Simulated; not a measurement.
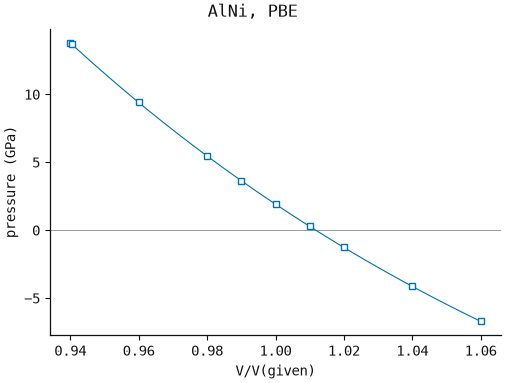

Plotted: pressure against V/V(given) for AlNi, space group Pm-3m (No. 221).

The given structure:
```xyz
2
Lattice="2.8810 0.0000 0.0000 0.0000 2.8810 0.0000 0.0000 0.0000 2.8810" Properties=species:S:1:pos:R:3 pbc="T T T"
Al    0.0000    0.0000    0.0000
Ni    1.4405    1.4405    1.4405
```

Method: periodic Kohn-Sham DFT of a crystal at fixed atoms, scaled to the stated factor times the given cell; pressure positive in compression. Level: PBE, collinear spin. The state reached is without moments.

- method: all-electron PAW
- relativity: scalar
- k mesh: 13×13×13
- occupations: Fermi–Dirac
- smearing width: 0.05 eV
- nucleus: Gaussian

V(given) is 11.96 Å³/atom.

What does the pressure do across the range?

Answer. It falls from 13.8 GPa at V/V(given) 0.9400 to −6.7 GPa at 1.0600, and changes sign near 1.012.

What does the calculation give for the volume at zero pressure from a fit of the pressures?

Answer. 12.1 Å³/atom.

What does the calculation give for the bulk modulus from that fit?

Answer. 160 GPa.

Caveats: the moment on Ni can depend on the start.

Timing: 10 timed runs behind this (inputs of 2 atoms) needed 21 to 30 s of wall time each (median 23 s), on one thread of Intel Xeon Platinum 8488C (Sapphire Rapids). The hosts were shared, so the times are rough. The program was a development build.
